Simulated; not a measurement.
This input was run:

```
crystal:
  lattice:
    - [4.256105, 0.0, 0.0]
    - [0.0, 4.256105, 0.0]
    - [0.0, 0.0, 4.256105]
  atoms:
    - { symbol: Au, position: [0.0, 0.0, 0.0] }
    - { symbol: Cs, position: [0.5, 0.5, 0.5] }
  symmetry: { tolerance: 0.0003 }
kpoints:
  mp_grid: { grid: [6, 6, 6], shift: [0, 0, 0] }
  band_path:
    path:
      - [0.0, 0.0, 0.0]
      - [0.0, 0.5, 0.0]
      - [0.5, 0.5, 0.0]
      - [0.0, 0.0, 0.0]
      - [0.5, 0.5, 0.5]
      - [0.0, 0.5, 0.0]
      - [0.5, 0.5, 0.5]
      - [0.5, 0.5, 0.0]
    npoints: 8
magnetization:
  spin_polarized: false
scf:
  occupations: { method: fermi_dirac }
  lower_state_search: "off"
  max_iter: 200
hamiltonian:
  pseudopotentials: { kind: paw }
  xc: pbe
basis:
  ecutwfc: 420
  fft_grid_basis: typed
output:
  forces: true
  stress: true
  eigenvalues: true
  bader: true
  populations: true
  elf: true
  write_potential: true
  volumetric_format: npy
  dos:
    e_range: [-12, 8]
    de: 0.05
    projected: { site_lists: { Au: [Au], Cs: [Cs] } }
  write_density: true
checkpoint:
  read: saved_state
```

Launched with:
```bash
dft run input.yaml --threads 1 --pin off --max-ram 2560MiB --backend cpu --events-out ev --progress --plain --runs-dir out
```

What does the calculation give for the electronic structure? The path is Γ–X–M–Γ–R–X–R–M.

The material is gapped. The gap along this path is 0.97 eV and indirect, from the valence-band top at R to the conduction-band bottom at X; the smallest direct gap is 1.57 eV, at R. The top valence level at R is a single band, not degenerate (spin aside). The top valence band spans 2.1 eV and the lowest conduction band 3.1 eV. The direct gaps are 6.15 eV at Γ, 1.86 eV at X and 1.57 eV at R.

Spin-orbit coupling is left out, which matters for Au.

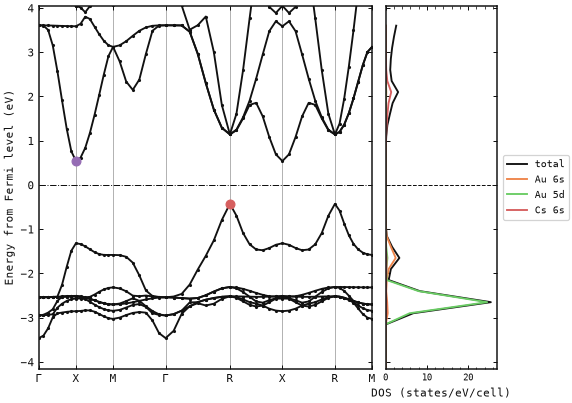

Band structure and density of states. Energies are counted from the Fermi level. The path runs straight from each named point to the next. The partial curves are projected on Löwdin-orthogonalised atomic shells; they sum to less than the total at higher energies, where shells without a projector contribute.

Run time: the run behind this (2 atoms in its input) needed 16 s (wall time) on one thread (processor not recorded). The program was a development build.
